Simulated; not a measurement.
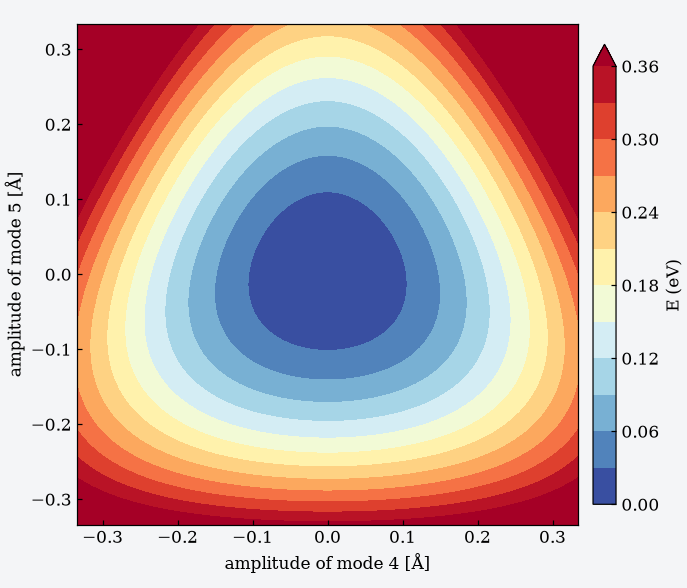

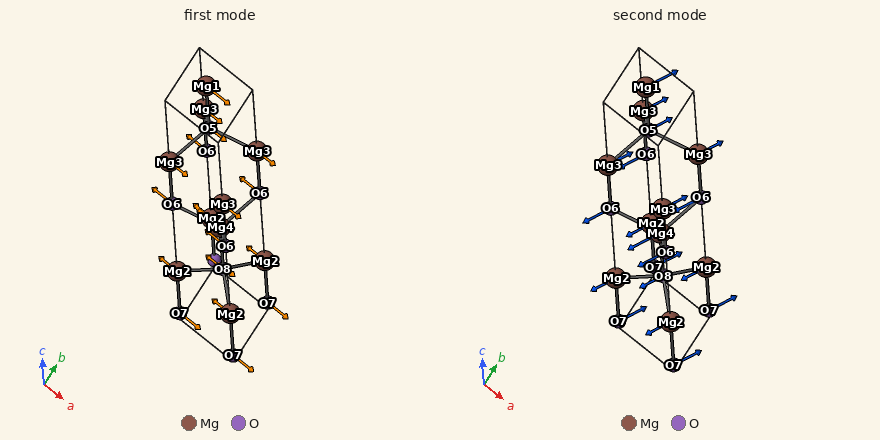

Energy landscape of MgO (P6_3mc, No. 186; 8 atoms in the cell). The energy is mapped over two normal modes frozen in (zone-centre modes of the 8-atom cell of this scan). Coordinates scanned: (1) amplitude of mode 4 (111 cm⁻¹), largest displacement; (2) amplitude of mode 5 (111 cm⁻¹), largest displacement. Nothing is relaxed (the cell and all other modes fixed). Grid: 7 × 7 points; 28 points were computed and 21 follow by symmetry. Points are written as (first, second). Energies are in eV per cell, from the lowest grid point. Computed with an electronic-structure code, DFT PBEsol, scalar-relativistic, plane waves, PAW. Settings: cutoff 520 eV, k-mesh 9×9×4 in the order of the run's cell vectors, gaussian smearing 0.05 eV, no spin polarisation.

In the figure: filled contours, one colour for all values above the top of the scale. Between grid points the surface is interpolated. The second picture is the structure at the lowest point

Question: Where are the wells?

Answer: The lowest grid point is at (0.000 Å, 0.000 Å). No other kind of well shows on this grid. The highest grid point, (−0.334 Å, 0.334 Å), lies 0.707 eV above the lowest. The gap on the k-mesh is 3.5 eV at the lowest point and runs from 2.9 to 3.5 eV over the map.

Grid values (eV):

| second ↓, first → | −0.334 | −0.223 | −0.111 | 0.000 | 0.111 | 0.223 | 0.334 |
| --- | --- | --- | --- | --- | --- | --- | --- |
| 0.334 | 0.707 | 0.448 | 0.284 | 0.228 | 0.284 | 0.448 | 0.707 |
| 0.223 | 0.543 | 0.309 | 0.162 | 0.112 | 0.162 | 0.309 | 0.543 |
| 0.111 | 0.399 | 0.197 | 0.073 | 0.031 | 0.073 | 0.197 | 0.399 |
| 0.000 | 0.298 | 0.134 | 0.033 | 0.000 | 0.033 | 0.134 | 0.298 |
| −0.111 | 0.264 | 0.137 | 0.061 | 0.036 | 0.061 | 0.137 | 0.264 |
| −0.223 | 0.312 | 0.224 | 0.173 | 0.156 | 0.173 | 0.224 | 0.312 |
| −0.334 | 0.450 | 0.403 | 0.378 | 0.370 | 0.378 | 0.403 | 0.450 |

The input of one point:

```yaml
crystal:
  lattice:
    - [3.255403447, 0.0, 0.0]
    - [-1.6277017235, 2.8192620847, 0.0]
    - [0.0, 0.0, 10.4160299547]
  atoms:
    - { symbol: Mg, position: [0.3333333333, 0.6666666667, 0.9695925587] }
    - { symbol: Mg, position: [0.0, 0.0, 0.2209429155] }
    - { symbol: Mg, position: [0.0, 0.0, 0.7209429155] }
    - { symbol: Mg, position: [0.6666666667, 0.3333333333, 0.4695925587] }
    - { symbol: O, position: [0.3333333333, 0.6666666667, 0.7799203897] }
    - { symbol: O, position: [0.0, 0.0, 0.5295423161] }
    - { symbol: O, position: [0.0, 0.0, 0.0295423161] }
    - { symbol: O, position: [0.6666666667, 0.3333333333, 0.2799203897] }
basis:
  ecutwfc: 520.0
kpoints:
  mp_grid: { grid: [9, 9, 4] }
hamiltonian:
  xc: pbesol
  pseudopotentials: { kind: paw, paw: { folder: soft_1 } }
scf:
  occupations: { method: gaussian, width: 0.05 }
output:
  forces: true
  stress: true
  eigenvalues: true
```

Each point was launched as `dft run input.yaml --threads 2 --pin off --max-ram 4096MiB --backend cpu --events-out ev --progress --plain --runs-dir out`. The whole map (28 points run) took 20 min on 2 threads of Arm Neoverse N1, with other jobs on the host.
